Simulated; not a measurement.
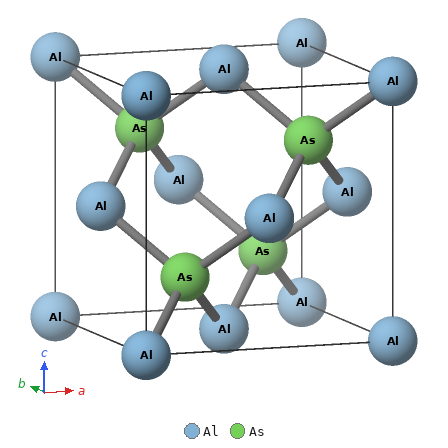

System: AlAs, space group F-43m (No. 216). The picture shows the conventional cell.

The given structure:
```
Al As
1.0
     0.00000    2.83417    2.83417
     2.83417    0.00000    2.83417
     2.83417    2.83417    0.00000
Al As
1 1
Cartesian
  0.0000 0.0000 0.0000
  4.2513 4.2513 4.2513
```

Input of one of the runs behind the figure:
```
crystal:
  lattice:
    - [0.0, 2.834168886, 2.834168886]
    - [2.834168886, 0.0, 2.834168886]
    - [2.834168886, 2.834168886, 0.0]
  atoms:
    - { symbol: Al, position: [0.0, 0.0, 0.0] }
    - { symbol: As, position: [0.75, 0.75, 0.75] }
basis:
  ecutwfc: 420
  ecutrho_ratio: 4
kpoints:
  mp_grid: { grid: [8, 8, 8] }
hamiltonian:
  xc: pbe
  dispersion: d3bjatm
scf:
  occupations: { method: gaussian, width: 0.05 }
output:
  forces: true
  stress: true
  eigenvalues: true
```

Run as:
```bash
dft run input.yaml --threads 4 --pin off --max-ram 8192MiB --backend cpu --events-out ev --progress --plain --runs-dir out
```

Calculation: plane-wave density functional theory, PAW datasets, Gaussian smearing 0.05 eV: equation of state, the given zero-pressure cell scaled in volume with shape and atoms relaxed (as far as symmetry leaves them free). Level: PBE with D3(BJ)-ATM, no spin polarisation. The state reached is without moments.

- exact exchange fraction: 0
- fraction rule: fixed
- exchange screening: 0 1/Å
- wave cutoff: 420 eV
- k mesh: 8×8×8

V(given) is 22.77 Å³/atom.

Predict the energy above the given cell and pressure against V/V(given). The V/V(given) takes the values 0.96, 0.98, 1.00, 1.02, 1.04.

The energy above the given cell is 9.34 meV/atom at V/V(given) 0.96 and 7.35 meV/atom at 1.04; the lowest computed point is at V/V(given) 1.00 (0.00 meV/atom), and no other minimum shows. The pressure falls from 3.33 GPa at V/V(given) 0.96 to −2.56 GPa at 1.04, and changes sign near 1.00. The bulk modulus is 72.8 GPa. The bulk modulus pressure slope is 4.24.

```tsv
V/V(given)	energy above the given cell (meV/atom)	pressure (GPa)
0.96	9.34	3.33
0.98	2.36	1.62
1.00	0.00	0.07
1.02	1.80	-1.32
1.04	7.35	-2.56
```

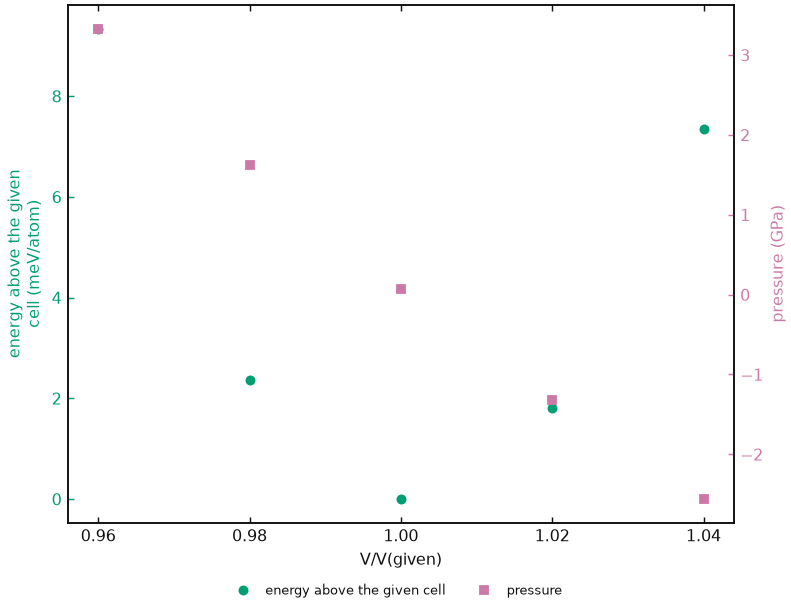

Timing: 5 of the runs behind this (inputs of 2 atoms) took 0.61 to 0.64 s of wall time each (median 0.61 s), on 4 threads of Arm Neoverse V1. The hosts were shared, so the times are rough. The program was a development build.
